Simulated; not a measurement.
Start from this file.

```yaml
crystal:
  lattice:
    - [4.74390, 0.00000, 0.00000]
    - [0.00000, 4.74390, 0.00000]
    - [0.00000, 0.00000, 4.74390]
  atoms:
    - { symbol: Hf, position: [0.00000, 0.00000, 0.00000] }
    - { symbol: N, position: [0.50000, 0.00000, 0.00000] }
    - { symbol: Hf, position: [0.00000, 0.50000, 0.50000] }
    - { symbol: N, position: [0.50000, 0.50000, 0.50000] }
    - { symbol: Hf, position: [0.50000, 0.00000, 0.50000] }
    - { symbol: N, position: [0.00000, 0.00000, 0.50000] }
    - { symbol: Hf, position: [0.50000, 0.50000, 0.00000] }
    - { symbol: N, position: [0.00000, 0.50000, 0.00000] }
```

Work out the structure from the coordinates.

The formula is HfN. The space group is Fm-3m (No. 225); the lattice is face-centred cubic. Type of structure: rock salt (NaCl type). In the cell are 4 Hf, 4 N, which makes 4 formula units. Hf bonds to six N in an octahedral arrangement at 2.37 Å. The N atoms are each bonded to six Hf in an octahedral arrangement at 2.37 Å. Some metal-metal contacts may not be counted. The bonds build a three-dimensional framework.

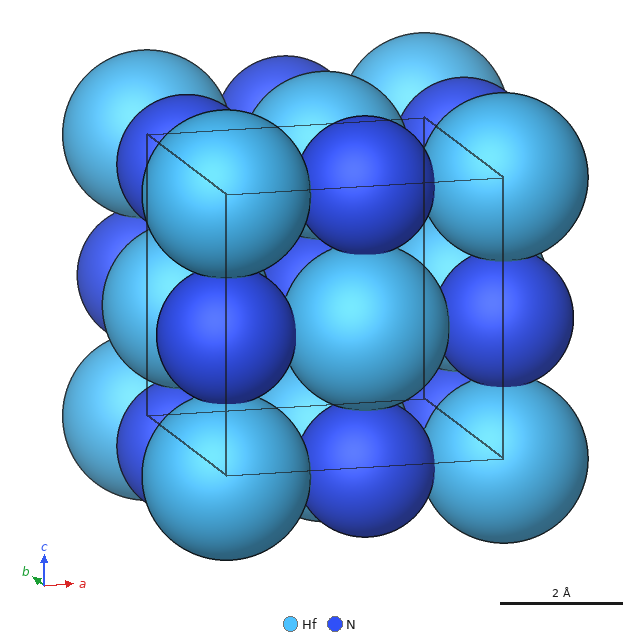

Space-filling representation of a periodic structure, projected slightly off an axis. The wireframe shows the conventional unit cell.

Provenance: a structure as deposited in the Crystallography Open Database. The cell was then strained or its atoms displaced on purpose. It was the input of a calculation with the program.

At this level of theory the run's own cell isn't at rest (stretched, at -25 GPa), so its distances can differ from those at equilibrium, the more so the softer the solid.

The PBE single point behind this (2 atoms in its input) took 11 s of wall time on one thread of Intel Xeon at 2.5 GHz (Skylake/Cascade Lake), with a peak memory of 0.4 GiB. The command was `dft run input.yaml --threads 1 --pin off --max-ram 2560MiB --backend cpu --events-out ev --progress --plain --runs-dir out`. The host was shared, and the program was a development build.
